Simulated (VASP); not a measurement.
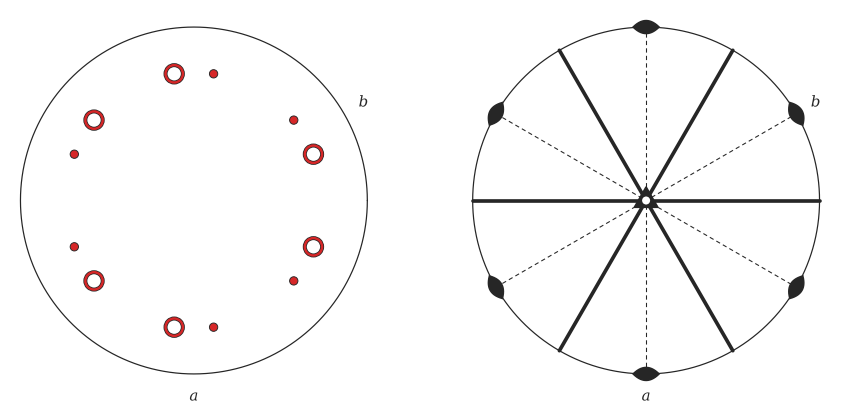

Stereographic projection: filled dots lie in the upper hemisphere, open rings in the lower; heavy lines are mirror planes (a heavy rim: a mirror in the plane of the page); lens, triangle, square and hexagon are 2-, 3-, 4- and 6-fold axes, a lens in an open square is −4, a triangle in an open hexagon −6; thin dashed diameters join the ends of axes that lie in the page; a small open circle marks inversion. The c axis points at the viewer. Left: one general form; right: the symmetry elements. Computed from the symmetry operations of a computed or model structure of composition PtRh.

Q: Which point group is this?

A: -3m (D3d), order 12, trigonal system: one threefold axis, three twofold axes, three mirror planes, an inversion centre.

Q: Can such a crystal be piezoelectric, pyroelectric or chiral?

A: It is centrosymmetric, so neither piezoelectric nor pyroelectric; it is not chiral.

Timing: the PBE single point behind this (2 atoms in its input) took 2.7 min of wall time on one MPI rank of Intel Xeon Platinum 8488C (Sapphire Rapids). Launch command: `mpirun -np 1 vasp_std > vasp.out`. The host was shared, so the time is rough.
